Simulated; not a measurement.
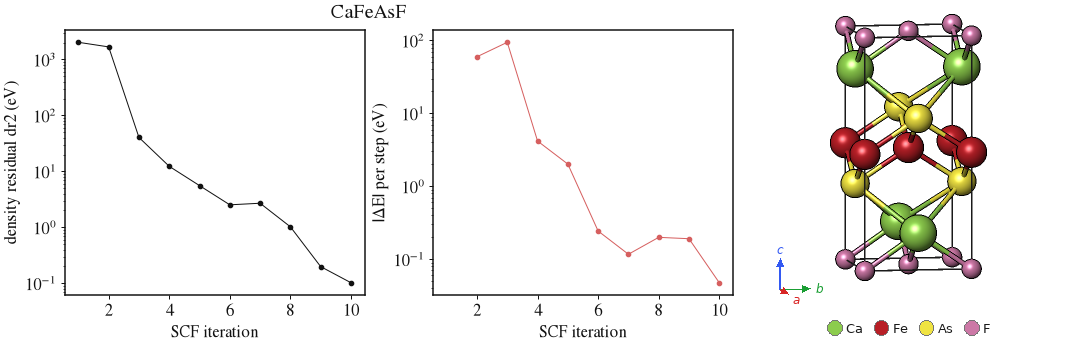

Beside the plot: the structure in its conventional cell.

The plot shows the SCF iterations of a calculation: density residual dr2, step-to-step change of the Harris–Foulkes energy.

CaFeAsF (8 atoms in the cell), run with an electronic-structure code.

```
crystal:
  lattice:
    - [3.9188181461, 0.0, 0.0]
    - [0.0, 3.9188181461, 0.0]
    - [0.0, 0.0, 8.4729312249]
  atoms:
    - { symbol: Ca, position: [0.5, 0.0, 0.8420948994] }
    - { symbol: Ca, position: [0.0, 0.5, 0.1579051006] }
    - { symbol: Fe, position: [0.0, 0.0, 0.5], spin: 0.16, spin_axis: [0, 0, -1] }
    - { symbol: Fe, position: [0.5, 0.5, 0.5], spin: 0.16, spin_axis: [0, 0, -1] }
    - { symbol: As, position: [0.5, 0.0, 0.350242096], spin: 0.01, spin_axis: [0, 0, 1] }
    - { symbol: As, position: [0.0, 0.5, 0.649757904], spin: 0.01, spin_axis: [0, 0, 1] }
    - { symbol: F, position: [0.0, 0.0, 0.0] }
    - { symbol: F, position: [0.5, 0.5, 0.0] }
basis:
  ecutwfc: 420
kpoints:
  mp_grid: { grid: [10, 10, 4] }
hamiltonian:
  xc: pbe
  pseudopotentials: { kind: paw_fr }
  hubbard: { sites: [{ species: Fe, l: d, u_eff: 2.0 }], double_counting: amf }
scf:
  occupations: { method: gaussian, width: 0.001 }
output:
  forces: true
  eigenvalues: true
  stress: true
magnetization:
  noncollinear: true
  spin_orbit: true
```

Run as:
```bash
dft run input.yaml --threads 2 --pin off --max-ram 5120MiB --backend cpu --events-out ev --progress --plain --runs-dir out
```

### Did the calculation converge?

It was still iterating, at step 10, when the time limit ended it. The residual is still falling at the last step (down to 0.1). The program keeps the magnetisation out of the quasi-Newton mixer until iteration 5 and then restarts the mixer with it.

Time and hardware: the run behind this (8 atoms in its input) was stopped at its time limit after 2.9 min of wall time on 2 threads of AMD EPYC 7B13 (Zen 3), with a peak memory of 2.6 GiB. The host was shared, so the time is rough. The program was a development build.
